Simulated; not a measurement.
# Single-point calculation of AlGaP₂

The run: single-point calculation of AlGaP₂ (P-4m2, 4 atoms in the cell). Method and program: DFT, PBE, plane waves, PAW, no spin polarisation.

The structure derives from a Materials Project entry. Some settings of this run were made unusual or wrong on purpose.

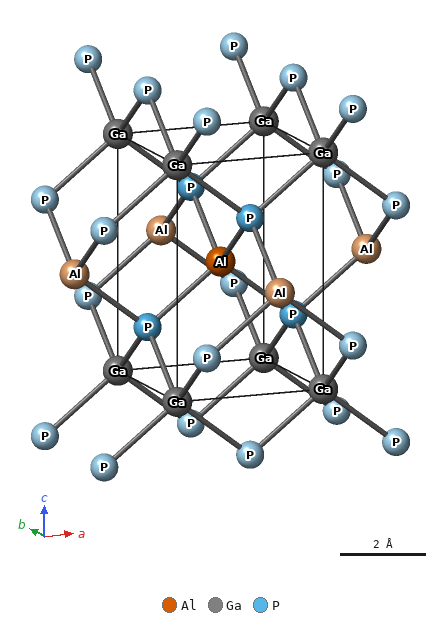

Fig. 1: The input geometry (ball-and-stick view of the cell of the calculation, seen slightly off an axis; neighbours outside the cell are drawn fainter). Near neighbours in the crystal (not all of them lie inside the picture): Al has 4 P at 2.35 Å; Ga has 4 P at 2.35 Å; P has 2 Al at 2.35 Å and 2 Ga at 2.35 Å.

## Input
```yaml
crystal:
  lattice:
    - [3.7207517701, 0.0, 0.0]
    - [0.0, 3.7207517701, 0.0]
    - [0.0, 0.0, 5.7222074976]
  atoms:
    - { symbol: Al, position: [0.5, 0.5, 0.5] }
    - { symbol: Ga, position: [0.0, 0.0, 0.0] }
    - { symbol: P, position: [0.0, 0.5, 0.2500971141] }
    - { symbol: P, position: [0.5, 0.0, 0.7499028859] }
basis:
  ecutwfc: 420
kpoints:
  mp_grid: { grid: [8, 8, 6] }
hamiltonian:
  xc: pbe
scf:
  occupations: { method: gaussian, width: 0.02 }
  convergence: { dr2_threshold: 1.0e-16 }
  max_iter: 75
output:
  forces: true
  eigenvalues: true
  stress: true
```

Machine: 1 thread of Intel Xeon (Sapphire Rapids), 32 GiB of memory available, shared host.

Launch command:
```bash
dft run input.yaml --threads 1 --pin off --max-ram 2560MiB --backend cpu --events-out ev --progress --plain --runs-dir out
```

## Output
```
Engine: dft, x86_64-unknown-linux-gnu
Pseudopotentials: kind: paw
Pseudopotential: Al, paw, valence charge 3, recommended cutoff 420 eV (normal), Al.paw
Pseudopotential: Ga, paw, valence charge 13, recommended cutoff 420 eV (normal), Ga.paw
Pseudopotential: P, paw, valence charge 5, recommended cutoff 420 eV (normal), P.paw
Functional definition: PBE
  parameter kappa = 0.804
  parameter beta = 0.06672455060314922
  exchange = pbe_x(kappa = kappa, mu = beta*pi^2/3)
  correlation = pbe_c(beta = beta)
Crystal: 4 atoms, lattice volume = 79.218 Å³
Basis set: ecut = 420 eV, 1531 PW (Γ), exchange–correlation on 50×50×80 points (8 copies of the dense FFT grid, shifted against one another)
Bands: 17, of which v1, the nominal top of the filled ones, is band 13 counted from 1 (12 counted from 0)
Symmetry: 8 space group operations
Space group: P-4m2 (ITA 115), of the structure as read, at distance tolerance 4.3e-5 Å
k-points: 60 of 384 (time reversal used)
Non-local potential: Al, projectors of the file, l = 0: 2, l = 1: 2, l = 2: 1
Non-local potential: Ga, projectors of the file, l = 0: 2, l = 1: 2, l = 2: 3, l = 3: 1
Non-local potential: P, projectors of the file, l = 0: 2, l = 1: 2, l = 2: 2
PAW form: soft (Blöchl's): semilocal exchange-correlation on the pseudo side does not see the compensation charge
PAW one-centre angular grid: Al, 110 points (default); XC on 64 Gauss nodes
PAW one-centre angular grid: Ga, 590 points (default); XC on 64 Gauss nodes
PAW one-centre angular grid: P, 110 points (default); XC on 64 Gauss nodes
Initial density: superposition of atomic densities (neutral atoms: chi_scale 0, normalization atom), corrected by the library's trained network
Initial wavefunctions: pseudopotential atomic-orbital guess
Functional: x = pbe(κ = 0.804, μ = 0.2195149727645171), c = pbe(β = 0.06672455060314922)
SCF iter   1: F=—  HF=-5833.841678 eV  |F-HF|=—  |Δ(HF+E_count)|=         —  Δρ=1.20e-3  dr2=1.62e-3  ethr=1.77e-3  ⟨swp⟩=7.4  Hψ=6542  notcnv=0
preconditioner: auto → none  [insulator: Δε(μ)=1.168 eV  Ē_g=12.300 eV  σ=0.020 eV  W_gap=1.00  n_scr=16 (ndim 8)  ℏωp=21.3 eV  f_vac=0.000  D(μ)=0.00/eV (n_scr^D=0)  ε∞_Penn≈4.0]
SCF iter   2: F=—  HF=-5833.839190 eV  |F-HF|=—  |Δ(HF+E_count)|=   2.49e-3  Δρ=7.91e-4  dr2=3.19e-4  ethr=6.22e-6  ⟨swp⟩=3.0  Hψ=2703  notcnv=0
SCF iter   3: F=—  HF=-5833.839116 eV  |F-HF|=—  |Δ(HF+E_count)|=   7.36e-5  Δρ=2.59e-4  dr2=3.32e-5  ethr=1.23e-6  ⟨swp⟩=2.3  Hψ=1752  notcnv=0
SCF iter   4: F=—  HF=-5833.839178 eV  |F-HF|=—  |Δ(HF+E_count)|=   6.15e-5  Δρ=9.01e-5  dr2=7.68e-6  ethr=1.28e-7  ⟨swp⟩=2.1  Hψ=1486  notcnv=0
SCF iter   5: F=—  HF=-5833.839184 eV  |F-HF|=—  |Δ(HF+E_count)|=   6.70e-6  Δρ=3.82e-5  dr2=3.58e-6  ethr=2.95e-8  ⟨swp⟩=2.9  Hψ=2034  notcnv=0
SCF iter   6: F=—  HF=-5833.839180 eV  |F-HF|=—  |Δ(HF+E_count)|=   4.65e-6  Δρ=1.56e-5  dr2=1.16e-7  ethr=1.38e-8  ⟨swp⟩=2.4  Hψ=1491  notcnv=0
SCF iter   7: F=—  HF=-5833.839183 eV  |F-HF|=—  |Δ(HF+E_count)|=   3.57e-6  Δρ=7.71e-6  dr2=2.66e-8  ethr=4.45e-10  ⟨swp⟩=2.0  Hψ=1812  notcnv=0
SCF iter   8: F=—  HF=-5833.839183 eV  |F-HF|=—  |Δ(HF+E_count)|=   1.30e-8  Δρ=2.58e-6  dr2=3.01e-9  ethr=1.02e-10  ⟨swp⟩=2.4  Hψ=1649  notcnv=0
SCF iter   9: F=—  HF=-5833.839183 eV  |F-HF|=—  |Δ(HF+E_count)|=   1.24e-9  Δρ=5.19e-7  dr2=1.18e-10  ethr=1.16e-11  ⟨swp⟩=2.0  Hψ=1686  notcnv=0
SCF iter  10: F=—  HF=-5833.839183 eV  |F-HF|=—  |Δ(HF+E_count)|=  5.46e-11  Δρ=2.49e-8  dr2=2.47e-13  ethr=4.55e-13 (applied; sched 1.00e-12)  ⟨swp⟩=2.0  Hψ=1880  notcnv=0
SCF iter  11: F=—  HF=-5833.839183 eV  |F-HF|=—  |Δ(HF+E_count)|=    0.00e0  Δρ=1.86e-9  dr2=3.37e-15  ethr=9.50e-16 (applied; sched 1.00e-12)  ⟨swp⟩=2.5  Hψ=2011  notcnv=0
SCF iter  12: F=—  HF=-5833.839183 eV  |F-HF|=—  |Δ(HF+E_count)|=    0.00e0  Δρ=4.12e-10  dr2=1.04e-16  ethr=1.30e-17 (applied; sched 1.00e-12)  ⟨swp⟩=3.1  Hψ=2128  notcnv=0
SCF iter  13: F=-5833.839183 eV  HF=-5833.839183 eV  |F-HF|=2.73e-12  |Δ(HF+E_count)|=  1.82e-12  Δρ=7.09e-11  dr2=7.78e-18  ethr=1.00e-12  ⟨swp⟩=2.5  Hψ=2086  notcnv=0
SCF 1 converged in 13 iterations: F = -5833.839183 eV  dr2 = 7.78e-18
  greatest PAW one-centre occupation: 0.994 electrons in one spin orbital (limit 2), on the Ga atom at site 1 (counted from 0), in its partial waves of l = 2
```

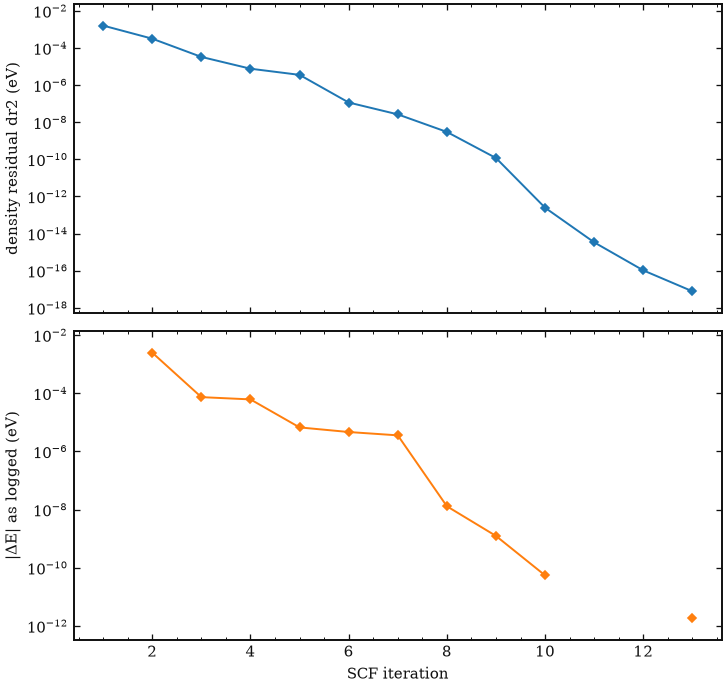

Fig. 2: Convergence of the self-consistent field: density residual dr2 and size of the energy change against the SCF iteration. The residual falls at every step.

```
SCF converged after 13 iterations
Free energy (F): -5833.839183 eV
Harris-Foulkes:  -5833.839183 eV  (|F-HF|=2.73e-12)
Internal energy: -5833.839183 eV  (E = F + TS)
E sigma→0 (E₀):  -5833.839183 eV
Fermi energy:    7.100361 eV
--- Per-component energies (eV) ---
  E_band       = -55.654726
  E_kinetic    = 281.679392
  E_local      = -2589.296106  (includes V_loc(G=0)·N_el)
  E_nonlocal   = 503.925142
  E_hartree    = 1194.229224
  E_xc         = -232.958515
  E_vxc        = -209.927391  (∫ρ·V_xc dr)
  E_paw        = -3595.451448  (= ΣΔE_a)
  E_vpaw       = -430.494107  (= ΣTr[D̂ρ^β])
  E_aug_tail   = -0.000103  (compensation charges beyond the density's cutoff)
  E_ewald      = -1395.966769
  E_smearing   = -0.000000  (= −TS)
  E_closure    = -0.000000  (closes the sum)
  Σ components = -5833.839183   (vs F -5833.839183, Δ=0.00e0)
--- Forces (eV/Å), atoms counted from 1 ---
  atom   1  Al    -0.00000000     0.00000000     0.00000000
  atom   2  Ga    -0.00000000     0.00000000     0.00000000
  atom   3  P      0.00000000     0.00000000     0.00012167
  atom   4  P      0.00000000     0.00000000    -0.00012167
  max |Σ_I F_I| component: 2.08e-17 eV/Å
--- Stress (GPa, compression-positive) ---
        6.808704       0.000000      -0.000000
        0.000000       6.808704       0.000000
       -0.000000       0.000000       0.013388
  P = ⅓ Tr σ = 4.5436 GPa (45.436 kbar)
--- Band table (eV; the first three rows and the last of 60) ---
  k-point 0: bands = ["-8.0930", "-7.9832", "-7.9832", "-7.9302", "-7.9140", "-5.8223", "-3.2994", "-0.1526", "4.3041", "4.3041", "5.9663", "6.5096", "6.5096", "8.3361", "8.5642", "9.4939", "10.5733"]
  k-point 1: bands = ["-8.0943", "-7.9833", "-7.9833", "-7.9297", "-7.9140", "-5.7221", "-3.6234", "0.3124", "4.3995", "4.3995", "5.3203", "6.2579", "6.2579", "8.3603", "9.0120", "9.9287", "10.4374"]
  k-point 2: bands = ["-8.0968", "-7.9835", "-7.9835", "-7.9285", "-7.9140", "-5.4332", "-4.2523", "1.3531", "4.0864", "4.6758", "4.6758", "5.7216", "5.7216", "8.6525", "9.6166", "9.8525", "10.7230"]
  k-point 59: bands = ["-8.0566", "-8.0566", "-7.9543", "-7.9502", "-7.9000", "-2.8793", "-2.8793", "0.1085", "1.2317", "2.7668", "3.0127", "3.1499", "3.1499", "10.3172", "10.3172", "10.9309", "11.5403"]
```

## What the run reported

- outcome: converged
- space group (tolerance 0.01 Å): P-4m2 (115)
- electrons treated: 26
- free energy: −5833.8392 eV
- Fermi energy: 7.100 eV
- gap on the k-point mesh: 1.18 eV
- pressure: 4.54 GPa
- largest force (length of the vector): under 0.001 eV/Å
- wall time: 8.4 s
- peak memory: 0.44 GiB

## Remarks

A setting was made wrong on purpose: an extremely tight threshold (`scf.convergence.dr2_threshold`). The threshold was met all the same, at the cost of more iterations.
